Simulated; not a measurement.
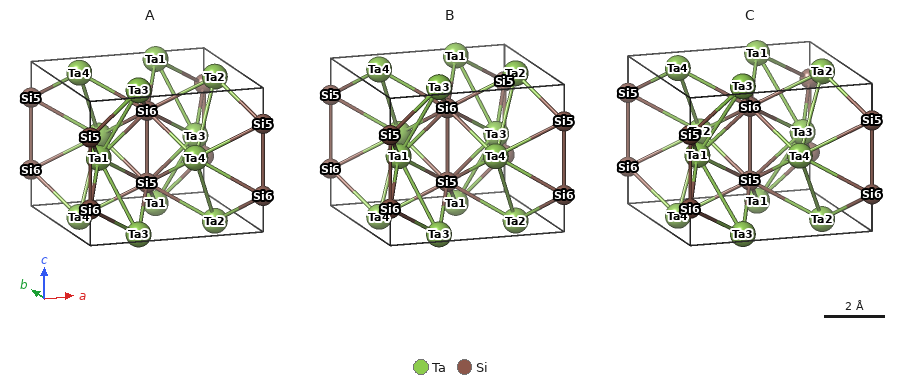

3 geometries from one relaxation of solid Ta$_{2}$Si (a generated structure, set up in I4/mcm) (coarse preliminary run), in shuffled order. Style: ball-and-stick. Shown: the conventional cell (2 times the calculation's cell), slightly off an axis. Lengths and directions refer to the drawn axes.

Case: Hf → Ta on all its sites, cell and atoms relaxed.

All numbers below come from DFT PBEsol, scalar-relativistic, plane waves, PAW. Settings: plane-wave cutoff 420 eV; k-point mesh 6 × 6 × 6; occupations gaussian; smearing width 0.1 eV; no spin polarisation; cell and atoms relaxed; force threshold 0.05 eV/Å; at most 60 steps.

Question: Order the frames from highest to lowest energy.

Answer: C, A, B. They are steps 0, 1, 4, at +0.740 eV per cell of the calculation, +86.2 meV per cell of the calculation relative to the last. The energy falls by 0.740 eV per cell of the calculation in 3 accepted moves (4 points after the start). Largest force component: 0.63 eV/Å at the start, 0.048 eV/Å at the end. Pressure: −17.75 GPa at the start and −0.19 GPa at the end. The SCF was repeated once at an unchanged geometry on a basis and grid sized afresh for the cell, which shifted the energy by 1.7 meV per cell of the calculation at most. The largest moves relative to the cell, 0.058 Å, are those of Ta1, Ta2, Ta3 and Ta4. Ta4 goes along [1 1 0]. Si stays in place. The drawn cell changes as follows: a = b 6.413 → 6.133 Å (−4.4 %), c 5.066 → 5.052 Å (−0.3 %); the volume changes by −8.8 %. Some distances before and after: Ta1–Ta2 3.422 → 3.245 Å, Ta1–Si5 2.731 → 2.619 Å, Ta1–Ta3 3.046 → 2.939 Å, Ta1–Ta2 (another image) 3.234 → 3.225 Å. The space group stays I4/mcm (No. 140). Cost: 35 s on 1 thread of Arm Neoverse V2 (shared host), peak memory 0.4 GiB.
